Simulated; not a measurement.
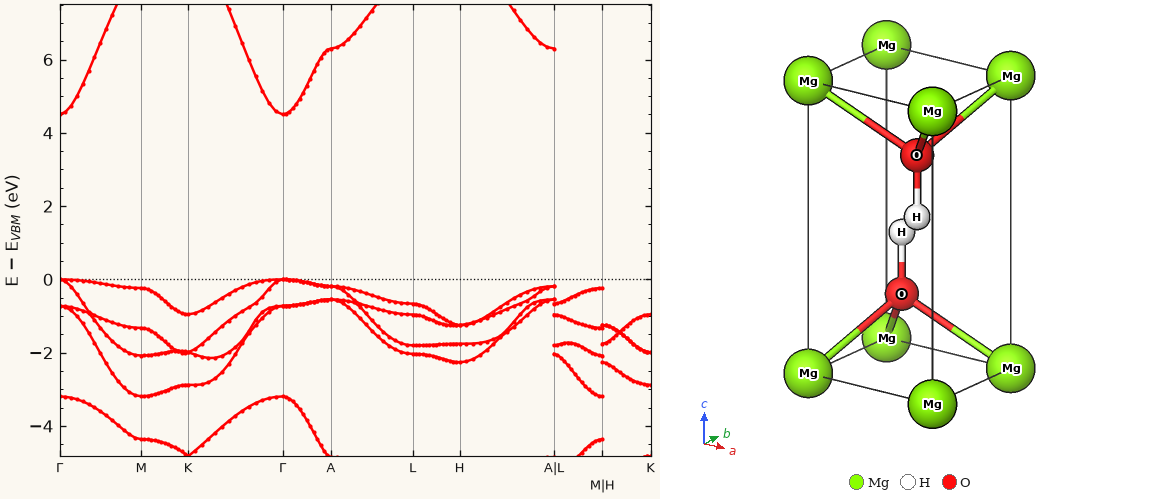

Band structure, beside the structure. Energies are counted from the top of the valence band.

Calculation on MgH$_{2}$O$_{2}$, space group P-3m1 (No. 164), 5 atoms in the cell.

DFT PBE+D3(BJ), scalar-relativistic, plane waves, PAW, no spin polarisation, 9×9×6 k mesh, 420 eV cutoff, Gaussian smearing of 0.02 eV.

Metal, semiconductor or insulator, and what is the gap?

Answer. The bands leave a gap. The gap along this path is 4.50 eV and direct: both edges lie at Γ.

How many bands meet at the valence-band top?

Answer. Two bands meet at the valence-band top at Γ: it is doubly degenerate (spin aside).

Time and hardware: the PBE+D3(BJ) single point behind this (5 atoms in its input) needed 56 s (wall time) on one thread of Arm Neoverse V1. The host was shared, and the program was a development build.
